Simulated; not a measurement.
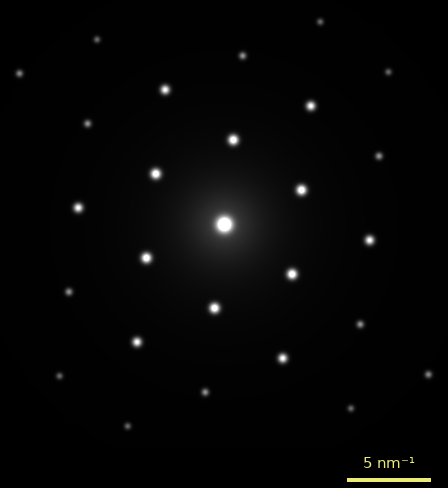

The pattern is a kinematic simulation for 200 kV electrons (no multiple scattering; isotropic B = 0.5 Å²).

Phase: Be, space group P6_3/mmc (No. 194), a = 2.26 Å, c = 3.56 Å (hexagonal axes). Structure: the geometry relaxed with DFT, PAW plane waves, r2scan.

Question: Which low-index zone axis gives this pattern?

Answer: The spots form a hexagonal net with both shortest vectors at d = 1.96 Å, 60.0° apart. They index as 1 -1 0 and 1 0 0, so the zone axis is [001].

Time and hardware: the run behind this (2 atoms in its input) took 30 s on 2 threads of Arm Neoverse V2. The host was shared, so the time is rough. The program was a development build.
